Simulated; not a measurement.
# A series of single points on KMgF3

System: KMgF3 (P4mm, 5 atoms in the cell).
Method: DFT PBE, scalar-relativistic, plane waves, PAW, no spin polarisation.

The 6 runs differ only in the geometry, by a shift of atoms along one path in a fixed cell. The shift s is measured from run 4: Mg2 moves along the Cartesian direction (0.00, 0.00, 1.00). The structure derives from an entry of the Crystallography Open Database.

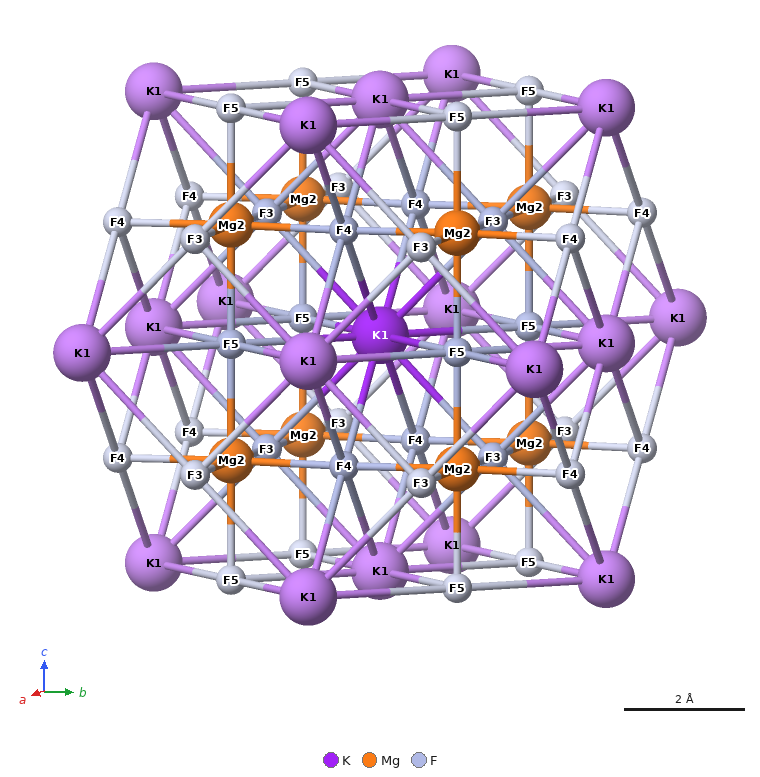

Figure 1. The structure of run 4 (ball-and-stick view of the cell of the calculation, seen slightly off an axis; neighbours outside the cell are drawn fainter; atoms are numbered from 1 in the order of the input). An atom can appear more than once, as a periodic image.

## Input of run 4
```yaml
crystal:
  lattice:
    - [3.9859, 0.0, 0.0]
    - [0.0, 3.9859, 0.0]
    - [0.0, 0.0, 3.9859]
  atoms:
    - { symbol: K, position: [0.5, 0.5, 0.5] }
    - { symbol: Mg, position: [0.0, 0.0, 0.0062721092] }
    - { symbol: F, position: [0.5, 0.0, 0.0] }
    - { symbol: F, position: [0.0, 0.5, 0.0] }
    - { symbol: F, position: [0.0, 0.0, 0.5] }
basis:
  ecutwfc: 420
kpoints:
  mp_grid: { grid: [6, 6, 6] }
hamiltonian:
  xc: pbe
scf:
  occupations: { method: gaussian, width: 0.05 }
output:
  forces: true
  stress: true
  eigenvalues: true
```

Command:
```bash
dft run input.yaml --threads 1 --pin off --max-ram 2560MiB --backend cpu --events-out ev --progress --plain --runs-dir out
```

Lattice vectors (Å) and fractional positions of run 4:
```
   3.985900    0.000000    0.000000
   0.000000    3.985900    0.000000
   0.000000    0.000000    3.985900
K   0.500000  0.500000  0.500000
Mg  0.000000  0.000000  0.006272
F   0.500000  0.000000  0.000000
F   0.000000  0.500000  0.000000
F   0.000000  0.000000  0.500000
```

Run 5 differs from it as follows:
```diff
-    - { symbol: Mg, position: [0.0, 0.0, 0.0062721092] }
+    - { symbol: Mg, position: [0.0, 0.0, 0.0094081638] }
```

## Results, with one run withheld

| run | shift s of Mg2 (Å) | free energy per atom, from the lowest run given (meV) | pressure (GPa) | gap on the mesh (eV) | force along the path (eV/Å) |
| --- | --- | --- | --- | --- | --- |
| 1 | −0.1250 | 9.56 | 4.18 | 7.32 | 1.001 |
| 2 | −0.0750 | 2.22 | 3.88 | 7.33 | 0.478 |
| 3 | −0.0125 | 0.00 | 3.79 | 7.33 | −0.118 |
| 4 | 0.0000 | 0.44 | 3.81 | 7.33 | −0.236 |
| 5 | 0.0125 | ? | ? | ? | ? |
| 6 | 0.0375 | 3.57 | 3.94 | 7.33 | −0.603 |

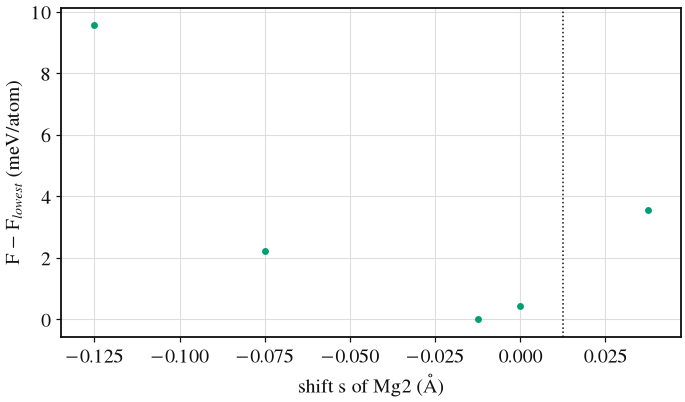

Figure 2. Free energy per atom of the runs given; the dotted line marks run 5.

Fit the runs given and predict run 5.

A cubic polynomial in the coordinate, fitted to the 5 runs given, misses them by at most 0.01 meV per atom. With x = s + 0.0350, it reads F = −0.076676 − 18.521 x + 964.6 x² − 214.28 x³ (meV per atom). At run 5 it gives 1.20 meV per atom, and the run itself gives 1.18. The slope of the fit gives a force −dF/ds of −0.358 eV/Å along the path (summed over the atoms that move), and the printed forces give −0.356 eV/Å. The fit has its minimum at s = −0.0254 Å.

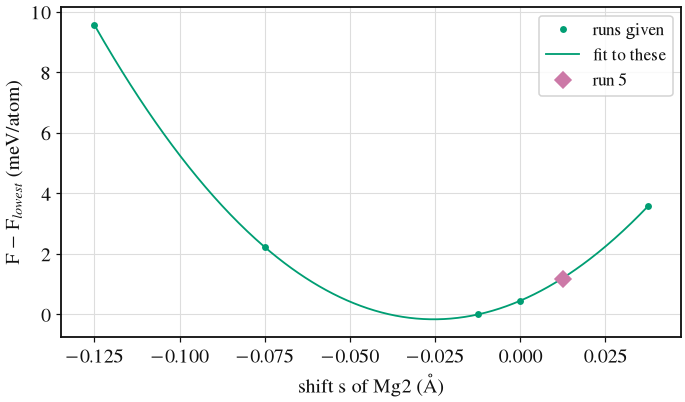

Figure 3. The fit and the withheld run.

## Output, shortened to warnings, some set-up lines, iterations and results (run 5)
```
Basis set: ecut = 420 eV, 1237 PW (Γ), exchange–correlation on 54×54×54 points (8 copies of the dense FFT grid, shifted against one another)
Symmetry: 8 space group operations
k-points: 40 of 216 (time reversal used)
Initial density: superposition of atomic densities (neutral atoms: chi_scale 0, normalization atom), corrected by the library's trained network
[...]
SCF iter   1: F=—  HF=-5894.693272 eV  |F-HF|=—  |Δ(HF+E_count)|=         —  Δρ=4.82e-4  dr2=3.37e-5  ethr=1.77e-3  ⟨swp⟩=6.0  Hψ=4808  notcnv=0
SCF iter   2: F=—  HF=-5894.692881 eV  |F-HF|=—  |Δ(HF+E_count)|=   3.91e-4  Δρ=3.01e-4  dr2=2.24e-5  ethr=8.42e-8  ⟨swp⟩=3.0  Hψ=2632  notcnv=0  defer=1
SCF iter   3: F=—  HF=-5894.693001 eV  |F-HF|=—  |Δ(HF+E_count)|=   1.20e-4  Δρ=1.38e-4  dr2=5.79e-6  ethr=5.61e-8  ⟨swp⟩=2.0  Hψ=1560  notcnv=0
SCF iter   4: F=—  HF=-5894.693014 eV  |F-HF|=—  |Δ(HF+E_count)|=   1.37e-5  Δρ=4.02e-5  dr2=7.19e-7  ethr=1.45e-8  ⟨swp⟩=2.0  Hψ=1542  notcnv=0
SCF iter   5: F=—  HF=-5894.693016 eV  |F-HF|=—  |Δ(HF+E_count)|=   1.30e-6  Δρ=2.30e-5  dr2=2.20e-7  ethr=1.80e-9  ⟨swp⟩=2.0  Hψ=1572  notcnv=0
SCF iter   6: F=-5894.693016 eV  HF=-5894.693016 eV  |F-HF|=5.08e-10  |Δ(HF+E_count)|=   3.14e-8  Δρ=2.52e-6  dr2=2.83e-9  ethr=2.50e-10  ⟨swp⟩=4.4  Hψ=3572  notcnv=0
SCF 1 converged in 6 iterations: F = -5894.693016 eV  dr2 = 2.83e-9
SCF converged after 6 iterations
Free energy (F): -5894.693016 eV
Harris-Foulkes:  -5894.693016 eV  (|F-HF|=5.08e-10)
Internal energy: -5894.693016 eV  (E = F + TS)
E sigma→0 (E₀):  -5894.693016 eV
Fermi energy:    6.518782 eV
--- Per-component energies (eV) ---
  E_band       = -499.939148
  E_kinetic    = 956.901020
  E_local      = -3733.559035  (includes V_loc(G=0)·N_el)
  E_nonlocal   = 327.935249
  E_hartree    = 1358.924560
  E_xc         = -407.276194
  E_vxc        = -513.990947  (∫ρ·V_xc dr)
  E_paw        = -1676.188374  (= ΣΔE_a)
  E_vpaw       = -255.079135  (= ΣTr[D̂ρ^β])
  E_aug_tail   = 0.006188  (compensation charges beyond the density's cutoff)
  E_ewald      = -2721.436430
  E_smearing   = -0.000000  (= −TS)
  E_closure    = -0.000000  (closes the sum)
  Σ components = -5894.693016   (vs F -5894.693016, Δ=0.00e0)
--- Forces (eV/Å), atoms counted from 1 ---
  atom   1  K      0.00000000     0.00000000     0.04658831
  atom   2  Mg     0.00000000     0.00000000    -0.35601870
  atom   3  F     -0.00000000     0.00000000     0.02872541
  atom   4  F      0.00000000     0.00000000     0.02872541
  atom   5  F      0.00000000     0.00000000     0.25207958
  max |Σ_I F_I| component: 1.00e-4 eV/Å
--- Stress (GPa, compression-positive) ---
        3.774086       0.000000      -0.000000
        0.000000       3.774086       0.000000
       -0.000000       0.000000       3.965964
  P = ⅓ Tr σ = 3.8380 GPa (38.380 kbar)
```

Time and hardware: 5 timed runs behind this (PBE single point; inputs of 5 atoms) took 5.5 to 5.6 s of wall time each (median 5.5 s), on one thread of Arm Neoverse V1. The hosts were shared, and the program was a development build.
